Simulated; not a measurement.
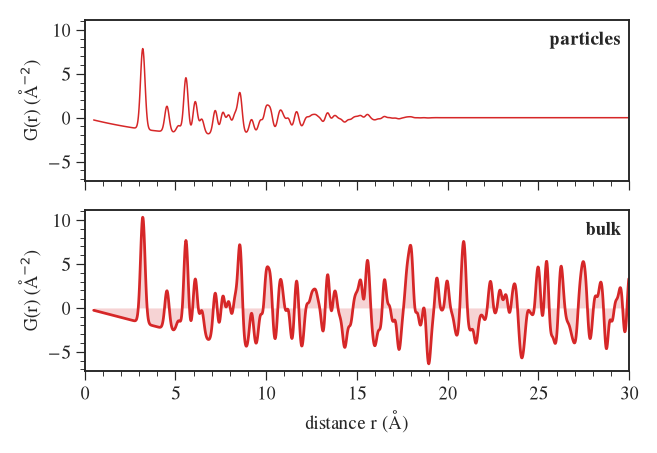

The curve is a calculated X-ray PDF: distances of the static structure, each pair weighted by the product of the atomic numbers (X-ray weights at Q = 0), broadened by Gaussians with σ = 0.12 Å, for spherical particles of Zr with the bulk structure: the bulk G(r) is multiplied by the envelope of a sphere of diameter D, 1 − 3r/2D + r³/2D³, with no surface relaxation. The number density is 0.0428 atoms per Å³. It is based on coordinates from a relaxation with DFT PBE, scalar-relativistic, plane waves, PAW.

How large are the particles?

Answer. About 20 Å (2.0 nm): the signal is half of the bulk amplitude at r ≈ 6.9 Å and vanishes at r = D, fading from view somewhat earlier.

Roughly how many atoms does one particle hold?

Answer. About 180 (number density 0.0428 Å⁻³ times πD³/6).

The PBE cell relaxation behind this (2 atoms in its input) took 69 s on one thread (processor not recorded). The program was a development build.
